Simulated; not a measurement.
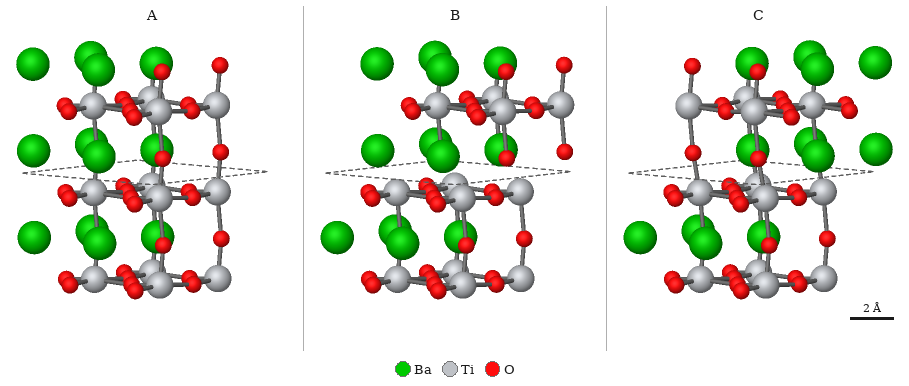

A scan of solid BaTiO$_{3}$ (R3m) along one coordinate. Style: ball-and-stick. Shown: the layers on both sides of the dashed plane, from the side, nearly along that plane.

These are results of DFT PBE, scalar-relativistic, plane waves, PAW, not measurements. (plane-wave cutoff 420 eV; k-point mesh 6 × 6 × 2; occupations gaussian; smearing width 0.05 eV; no spin polarisation). Energies (free energies at the smearing named) are counted from the relaxed crystal.

What is being scanned?

Answer. The crystal above a cut along the (1 0 1) plane of the conventional cell (between a plane of O/Ti below and one of Ba/O above, 1.86 Å apart) is slid rigidly by fractions of an in-plane lattice vector 5.76 Å long (a generalised stacking fault). In the frames the slip is 0.00 (A), 0.333 (B), 0.917 (C). One cut stands in each cell, which starts 12.2 Å high; nothing is relaxed, and the dashed outline marks the cut. Their energies are 0 mJ/m², 7216 mJ/m², 588 mJ/m².

Time and hardware: 12 of the runs behind this (PBE single point; inputs of 15 atoms) took 18 to 34 s of wall time each (median 26 s), on 2 threads of Arm Neoverse V1. The hosts were shared, so the times are rough. The program was a development build.
